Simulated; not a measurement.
The coordinates of a crystal:

Space group Fm-3m (No. 225). a = 5.639 Å, b = 5.639 Å, c = 5.639 Å, α = 90.00°, β = 90.00°, γ = 90.00°
```tsv
atom	site	symmetry	x	y	z
Mn	4b	m-3m	0.5000	0.0000	0.0000
Mn	8c	-43m	0.2500	0.7500	0.7500
Si	4a	m-3m	0.0000	0.0000	0.0000
```

**Characterise the structure given above.**

The compound is Mn3Si. It is face-centred cubic, space group Fm-3m (No. 225). Prototype: D0₃ (BiF₃ or Fe₃Al type). Atoms per cell: 16 (12 Mn, 4 Si). Each Si is bonded to 14 Mn at 2.44 to 2.82 Å. Mn takes two kinds of site: 4b with eight Mn and six Si (2.44 Å to Mn, 2.82 Å to Si); 8c with four Mn and four Si in a cubic arrangement (2.44 Å to Mn, 2.44 Å to Si). Some metal-metal contacts may not be counted. The bonds build a three-dimensional framework.

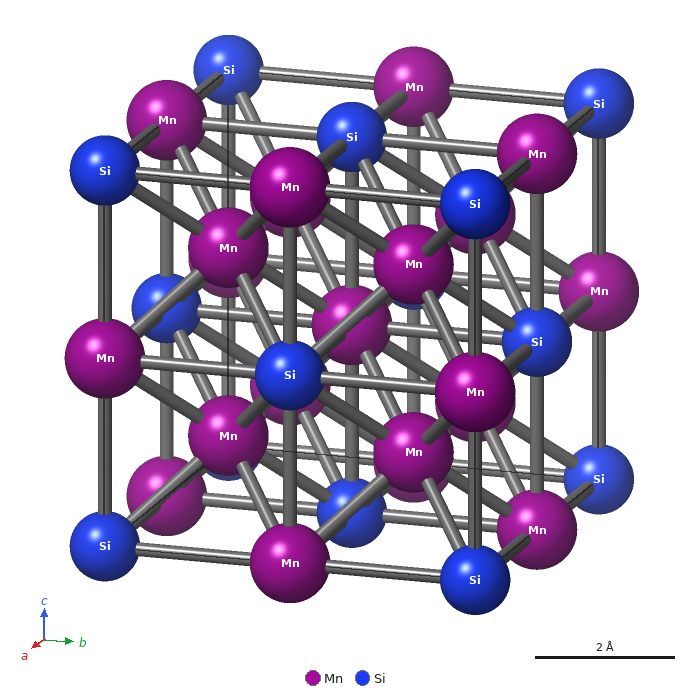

A ball-and-stick rendering, viewed slightly off an axis. The conventional unit cell is drawn as a box.

The cell started as a structure as deposited in the Crystallography Open Database. The geometry comes from a coarse first relaxation with the program, DFT PBE, scalar-relativistic, plane waves, PAW.

Timing: the PBE cell relaxation behind this (4 atoms in its input) took 16 s (wall time) on one thread of Arm Neoverse V1, with a peak memory of 0.34 GiB. Command: `dft run input.yaml --threads 1 --pin off --max-ram 2560MiB --backend cpu --events-out ev --progress --plain --runs-dir out`. The host was shared, and the program was a development build.
